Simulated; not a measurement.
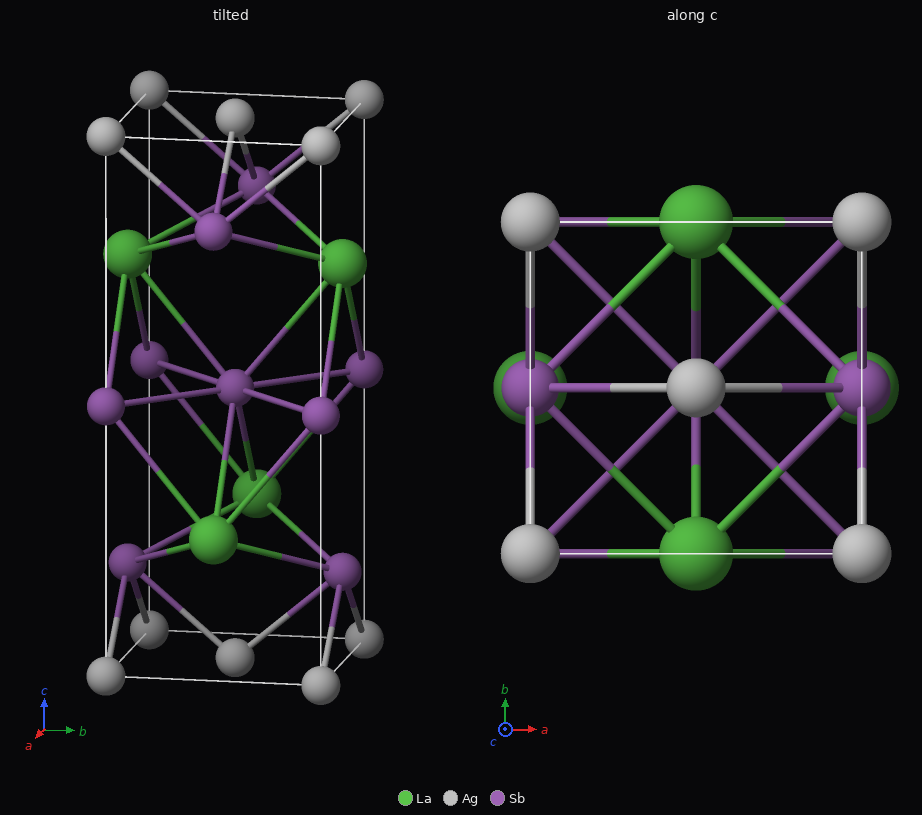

We look at a ball-and-stick model of the crystal slightly off an axis and along the c axis. The lines enclose the conventional unit cell; boundary atoms appear with their images.

LaAgSb2, space group P4/nmm (No. 129), a = 4.402 Å, b = 4.402 Å, c = 11.097 Å, α = 90.00°, β = 90.00°, γ = 90.00°. It goes back to a structure as deposited in the Crystallography Open Database. Earlier steps of the study may have refined or changed the cell and positions. It was run through an electronic-structure code as a DFT input.

This one geometry was computed with an electronic-structure code (DFT, plane waves, PAW) at three levels of theory: r2SCAN, PBE with spin-orbit coupling and PBE. It was relaxed beforehand with r2SCAN.

How does the band gap change with the level of theory?

Answer. All levels give a metal.

Collect the results in a table.

Answer.
| level | cutoff (eV) | k-mesh of the run's cell | gap (eV) | pressure (GPa) |
| --- | --- | --- | --- | --- |
| r2SCAN | 500 | 6×6×2 | metal | 0.0 |
| PBE with spin-orbit coupling | 420 | 6×6×2 | metal | 0.4 |
| PBE | 420 | 6×6×2 | metal | 0.4 |

Gaps are taken on the k-mesh, the band path or extra points of each run.

Time and hardware: 3 timed runs behind this (inputs of 8 atoms) took 5.5 to 20 s of wall time each, on 2 threads of AMD EPYC 7R13 (Zen 3), plus one NVIDIA H100 GPU for one of the runs. For example: r2SCAN single point, 19 s on 2 threads; PBE band structure, 20 s on 2 threads. This isn't a like-for-like benchmark. The hosts were shared with other jobs. The program was a development build.
